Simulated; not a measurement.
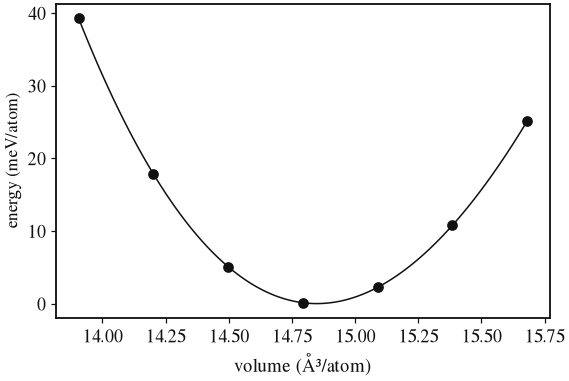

The figure shows the energy against volume for HfN, space group F-43m (No. 216).

Structure:
```xyz
2
Lattice="0.0000 2.4548 2.4548 2.4548 0.0000 2.4548 2.4548 2.4548 0.0000" Properties=species:S:1:pos:R:3 pbc="T T T"
Hf    0.0000    0.0000    0.0000
N     1.2274    1.2274    1.2274
```

Calculation: plane-wave DFT, no spin polarisation; energies at scaled volumes of the given cell, shape and fractions fixed, counted from the fit's minimum, third-order Birch-Murnaghan fit. Level: PBE.

k mesh 9×9×9; occupations Fermi–Dirac; smearing width 0.05 eV; potentials built-in PAW; wave cutoff 420 eV; density cutoff 1680 eV.

From this curve and the settings, what does the calculation give for the pressure at the same points?

The pressure falls from 14.12 GPa at volume 13.91 Å³/atom to −9.22 GPa at 15.68 Å³/atom, and changes sign near 14.85 Å³/atom.

```csv
volume (Å³/atom),pressure (GPa)
13.91,14.12
14.20,9.17
14.50,4.73
14.79,0.71
15.09,-2.93
15.38,-6.24
15.68,-9.22
```

The PBE equation of state behind this (2 atoms in its input) took 9 s on 2 threads of Arm Neoverse V1. The host was shared, so the time is rough. The program was a development build.
